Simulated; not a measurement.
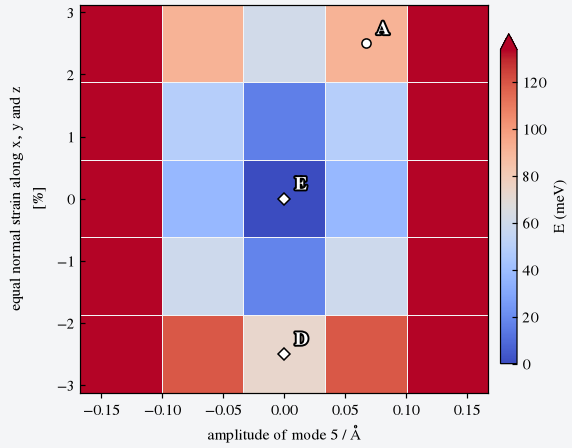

TiZn (Pm-3m, No. 221; 2 atoms in the cell). 
- The energy is mapped over a normal mode and a strain (zone-centre modes of the 2-atom cell of this scan) (x, y and z along the cube axes).
- First axis: amplitude of mode 5 (234 cm⁻¹), largest displacement in the unstrained cell. Second axis: equal normal strain along x, y and z.
- Nothing is relaxed (the pattern is fixed in fractional coordinates).
- The grid has 5 × 5 points; 15 points were computed and 10 follow by symmetry.
- Points are written as (first, second).
- Energies are in meV per cell, from the lowest grid point.
- Level of theory: DFT r2SCAN, scalar-relativistic, plane waves, PAW. Settings: cutoff 520 eV, k-mesh 14×14×14, gaussian smearing 0.15 eV, no spin polarisation.

In the figure: one coloured cell a grid point, one colour for all values above the top of the scale, lettered points.

Rank the lettered points by energy, lowest first.

E (0 meV), D (73 meV), A (91 meV).

Run time: the run behind this (2 atoms in its input) took 6.1 min of wall time on one thread of AMD EPYC 7R43 (Zen 3). Launch command: `dft run input.yaml --threads 1 --pin off --max-ram 2048MiB --backend cpu --events-out ev --progress --plain --runs-dir out`. The host was shared with other jobs. The program was a development build.
